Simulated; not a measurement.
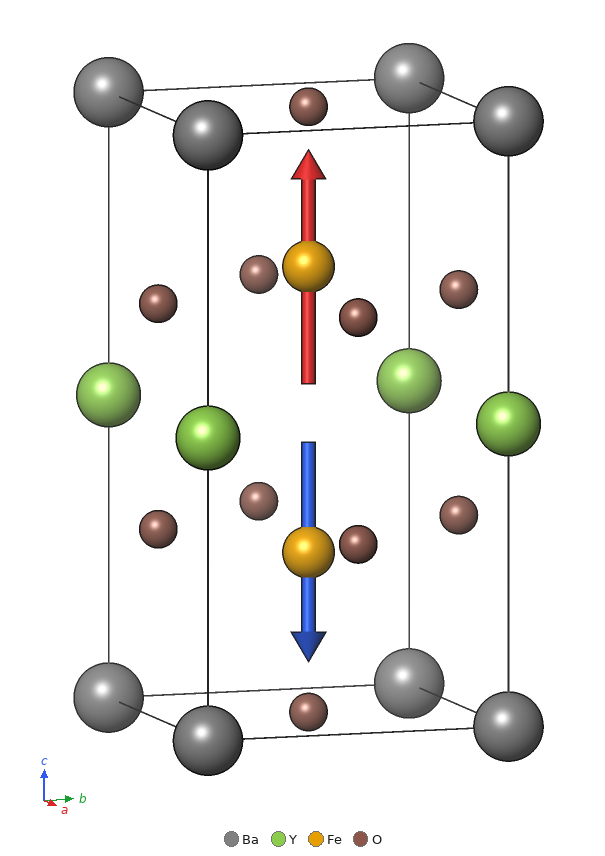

We look at a spheres-only model of the crystal slightly off an axis. Atoms at the boundary of the simulation cell (the box) are drawn once for each face, edge or corner they touch. Arrows are the site magnetic moments above 0.25 μB (those induced on non-metal atoms are left out); longer means larger, and red and blue are up and down (without spin-orbit coupling the axis itself is arbitrary).

This is the lowest state found for BaYFe$_{2}$O$_{5}$. Computational set-up: DFT, PAW plane waves, r2SCAN+U, an energy cutoff of 500 eV, k-grid 5×5×3, Fermi-Dirac smearing of 0.062 eV, U_eff = 6.11 eV on Fe d, collinear spins.

Question: Characterise the magnetic order.

Answer: Ferrimagnetic (within this cell). Site moments: 1 Fe +3.9 μB and 1 Fe −3.3 μB. The net spin moment of the whole cell is 1.0 μB, including what lies between the atoms and on sites without an arrow.

Note that this is a structure as deposited in the Crystallography Open Database, scaled to 100.7 % of the listed volume, and that it hasn't been relaxed. The program was used for an electronic-structure calculation on it.

Cost: the run behind this (9 atoms in its input) took 2 min of wall time on 2 threads (processor not recorded). The program was a development build.
